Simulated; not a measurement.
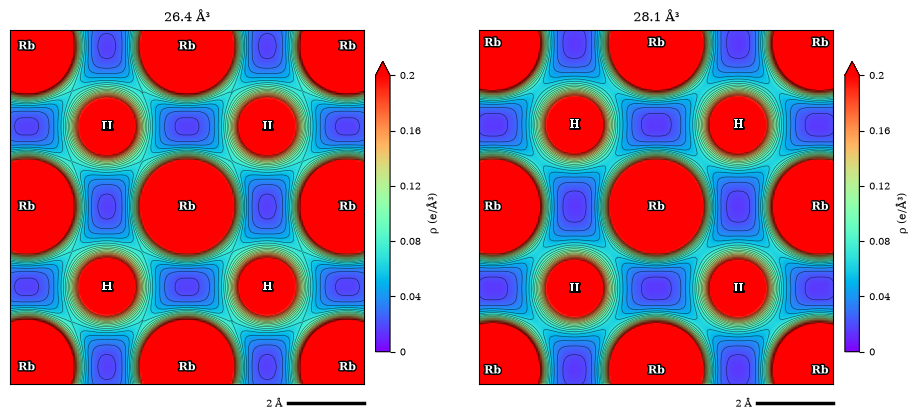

RbH. The valence charge density (pseudo) of cells scaled evenly to different volumes (given per atom above each panel), on the (011) plane of each (indices in the axes of the cell below), at one length scale and on one colour scale.

Theory: Kohn-Sham DFT of a periodic cell, PBE, built-in PAW.

Core electrons are frozen (PAW), and the valence fields are smoothed inside the atomic spheres.

The largest cell:

```
Rb H
1.0
     0.00000    3.03849    3.03849
     3.03849    0.00000    3.03849
     3.03849    3.03849    0.00000
Rb H
1 1
Direct
  0.00000 0.00000 0.00000
  0.50000 0.50000 0.50000
```

| volume (Å³/atom) | Rb–H contact in the plane (Å) | ρ at its midpoint (e/Å³) | pressure (GPa) | gap on the mesh (eV) | 
| --- | --- | --- | --- | --- |
| 26.40 | 2.978 | 0.087 | 0.6 | 2.90 | 
| 26.95 | 2.998 | ? | ? | ? | 
| 28.05 | 3.038 | 0.077 | −0.1 | 2.92 | 

> Estimate the missing row, and compare with the calculation.

Over the known rows ln ρ falls by 2.04 per Å of Rb–H distance (the line through the two), which gives 0.084 e/Å³ at 2.998 Å; the calculation gives 0.084 e/Å³. For the pressure, a straight line in volume between the neighbouring rows gives 0.4 GPa; the calculation gives 0.3. For the gap on the mesh, a straight line in volume between the neighbouring rows gives 2.91 eV; the calculation gives 2.91.

Timing: 3 timed runs behind this (PBE single point; inputs of 2 atoms) took 0.77 to 0.79 s of wall time each, on 2 threads of Arm Neoverse V1. Launch command: `dft run input.yaml --threads 2 --pin off --max-ram 5120MiB --backend cpu --events-out ev --progress --plain --runs-dir out`. The hosts were shared, and the program was a development build.
